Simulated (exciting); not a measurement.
# Energy of Pb along an even scaling of the cell

System: Pb (2 atoms in the cell).
Method: Kohn-Sham DFT of a periodic cell, PBE, all-electron LAPW+lo, shipped species files, no spin polarisation (exciting sodium).

The 7 runs differ only in the geometry, by an even scaling of the cell at fixed fractional positions. The structure derives from an entry of the Crystallography Open Database.

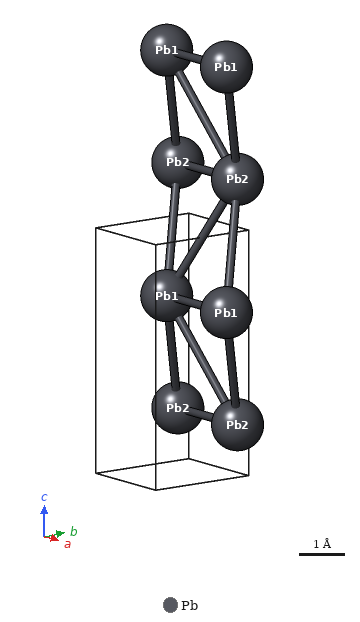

Figure 1. The structure of run 4 (ball-and-stick view of the cell of the calculation, repeated 2 × 1 × 2, seen slightly off an axis; atoms are numbered from 1 in the order of the input).

### Input of run 4
```
<input>
  <title>Pb</title>
  <structure speciespath="./" tshift="false">
    <crystal scale="1">
      <basevect>6.576246913698 0.000000000000 0.000000000000</basevect>
      <basevect>-3.288123456849 5.695196888878 0.000000000000</basevect>
      <basevect>0.000000000000 0.000000000000 10.563569036658</basevect>
    </crystal>
    <species speciesfile="Pb.xml" rmt="2.3">
      <atom coord="0.666666666700 0.333333333300 0.750000000000"/>
      <atom coord="0.333333333300 0.666666666700 0.250000000000"/>
    </species>
  </structure>
  <groundstate do="fromscratch" ngridk="9 9 5" rgkmax="9" gmaxvr="14" lmaxapw="10" lmaxmat="10" lmaxvr="8" xctype="GGA_PBE" stype="Fermi Dirac" swidth="0.00183747" nempty="10" ValenceRelativity="iora*" epsengy="1e-05" epspot="1e-05" maxscl="60" tforce="true" outputlevel="normal"/>
</input>
```

Command:
```bash
OMP_NUM_THREADS=1 exciting_smp
```

Run 6 has the same physical settings and fractional positions; its lattice vectors (Å) are:
```
   3.525795    0.000000    0.000000
  -1.762897    3.053428    0.000000
   0.000000    0.000000    5.663561
```

### Results, with one run withheld

| run | volume per atom (Å³) | free energy per atom, from the lowest run given (meV) |
| --- | --- | --- |
| 1 | 27.555 | 95.68 |
| 2 | 28.141 | 68.22 |
| 3 | 28.727 | 46.43 |
| 4 | 29.314 | 28.91 |
| 5 | 29.900 | 15.85 |
| 6 | 30.486 | ? |
| 7 | 31.073 | 0.00 |

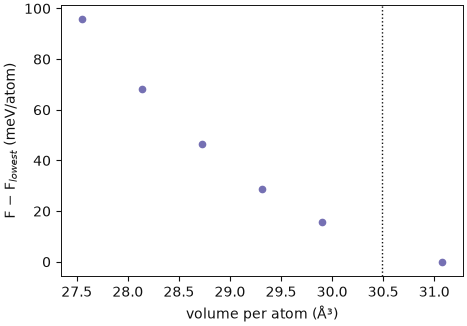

Figure 2. Free energy per atom of the runs given; the dotted line marks run 6.

Fit the runs given and predict run 6.

A cubic polynomial in V^(−2/3) (the Birch–Murnaghan form), fitted to the 6 runs given, misses them by at most 0.12 meV per atom. With x = V^(−2/3) − 0.10575 Å⁻², it reads F = 35.391 + 11846 x + 9.375e+05 x² + 8.6136e+06 x³ (meV per atom). At run 6 it gives 6.32 meV per atom, and the run itself gives 6.33. The fit has no minimum inside this range.

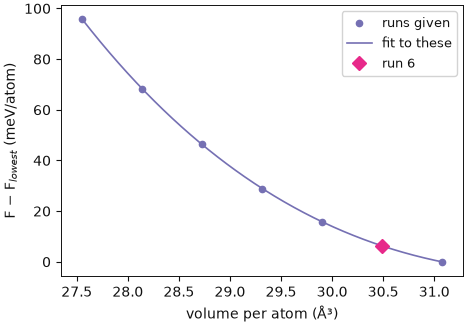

Figure 3. The fit and the withheld run.

### Some lines of the output (run 6)
```
[...]
 Fermi energy                               :         0.26700849
 DOS at Fermi energy (states/Ha/cell)       :        42.26559021
 Absolute change in total energy   (target) :  0.973867E-05  ( 0.100000E-04)
 Total energy                               :    -41857.32237954
 DOS at Fermi energy (states/Ha/cell)       :        42.26556618
 Absolute change in total energy   (target) :  0.213711E-04  ( 0.100000E-04)
 Total energy                               :    -41857.32237642
 DOS at Fermi energy (states/Ha/cell)       :        42.26556546
 Absolute change in total energy   (target) :  0.312332E-05  ( 0.100000E-04)
 Total energy                               :    -41857.32237545
 DOS at Fermi energy (states/Ha/cell)       :        42.26556506
 Absolute change in total energy   (target) :  0.961583E-06  ( 0.100000E-04)
 Total energy                               :    -41857.32237637
 DOS at Fermi energy (states/Ha/cell)       :        42.26556458
```

Notes: Spin–orbit coupling is left out, which matters for Pb.

Wall-clock times with 2 atoms in the input: PBE equation of state (6 runs), 2.4 to 3 min each; PBE single point, 2.8 min. They ran on one thread of Arm Neoverse V1. This isn't a like-for-like benchmark. The hosts were shared with other jobs, which can slow a run.
